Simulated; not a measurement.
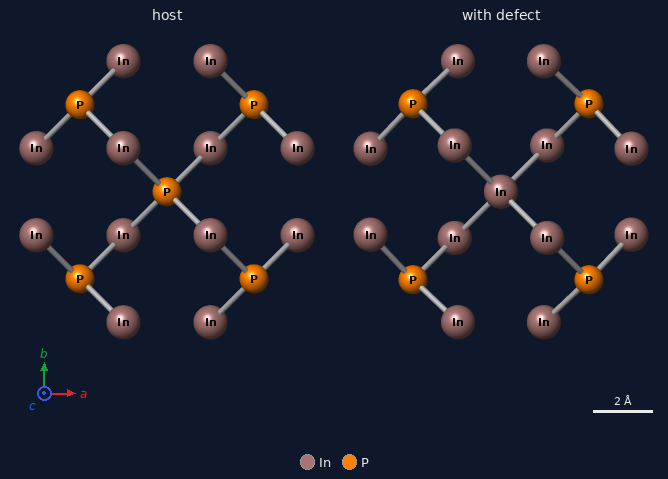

Left: perfect InP. Right: the same region with one point defect, after relaxing the atoms in a supercell of 32 sites. The picture is a ball-and-stick view of the atoms within 5.4 Å of one point, in a slice 3.4 Å thick across the line of sight, seen along the c axis.

All numbers below come from DFT PBE, scalar-relativistic, plane waves, PAW. Settings: plane-wave cutoff 420 eV; k-point mesh 2 × 2 × 2; occupations gaussian; smearing width 0.02 eV; no spin polarisation. The cell is small and the k-mesh coarse, so the numbers are rough. The axes drawn are those of the host's conventional cell.

### What kind of defect was made?

A phosphorus atom is replaced by indium.

The charge state of the cell is 0.

### What does the relaxation do around it?

In the host the P atom has 4 In at 2.58 Å; the In atom ends with 4 In at 2.74 Å. Of the host's atoms, an indium atom moves furthest from its site, by 0.16 Å. Relaxing the atoms from the host's sites lowers the energy by 0.45 eV. At a tolerance of 0.02 Å the relaxed supercell has space group I-43m.

Wall times with 32 atoms in the input, where recorded: PBE single point, 7.6 s; PBE relaxation, 39 s. They ran on 4 threads of Arm Neoverse V2. Each time covers all that its run computed. The machines were shared, so the times are rough. The program was a development build.
